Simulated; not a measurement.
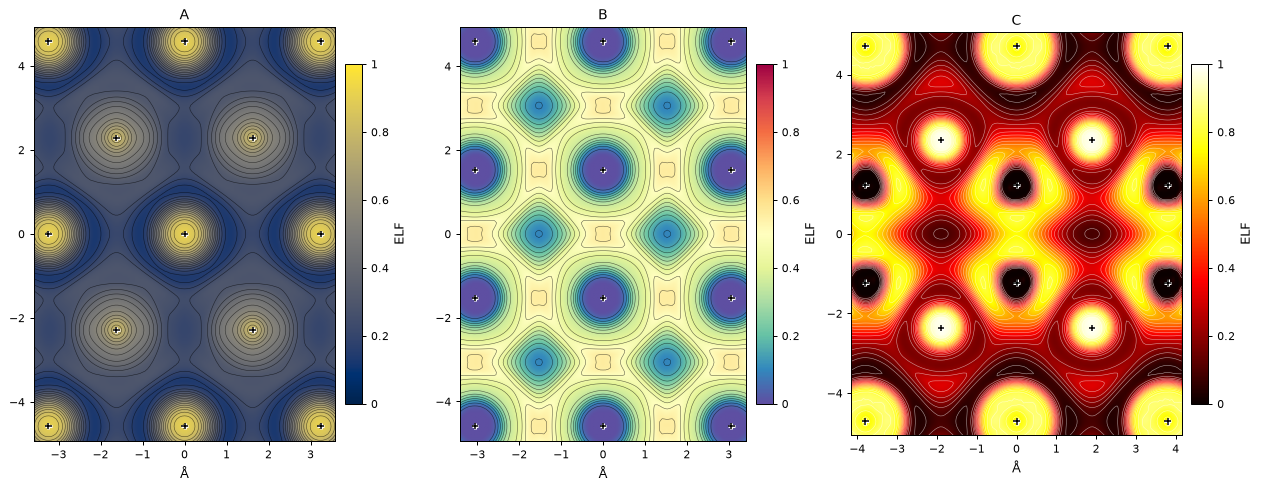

The ELF of 3 systems, each on a plane through atoms (crosses mark nuclei in the plane).

The calculation used DFT PBEsol, scalar-relativistic, plane waves, PAW.

System 1: CaCo2P2, the (100) plane of the conventional cell. Space group I4/mmm; spin-polarised.

System 2: MnHg, the (11̄0) plane of the conventional cell. Space group Pm-3m; spin-polarised.

System 3: Sb, the (100) plane of the conventional cell. Space group Pm-3m; computed without spin polarisation.

```
Sb
1.0
     3.06174    0.00000    0.00000
     0.00000    3.06174    0.00000
     0.00000    0.00000    3.06174
Sb
1
Direct
  0.00000 0.00000 0.00000
```

### Match each panel to its system.

Panel A is system 2, MnHg: the plane holds Mn and Hg. Mn–Hg (2.81 Å): the ELF is about 0.30 at the midpoint (no localised pair shows between them). Panel B is system 3, Sb: the plane holds Sb. Sb–Sb (3.06 Å): the ELF reaches about 0.55 near the midpoint. Panel C is system 1, CaCo2P2: the plane holds Ca, P and Co. Co–P (2.21 Å): the ELF peaks at about 0.75 in the valence shell of P, 0.8 Å from its nucleus, and is about 0.45 at the midpoint.

Time and hardware: 3 timed runs behind this (PBEsol cell relaxation) took 8.5 s to 6.4 min of wall time each, on one thread of various Arm Neoverse and Intel Xeon processors. The hosts were shared with other jobs. The program was a development build.
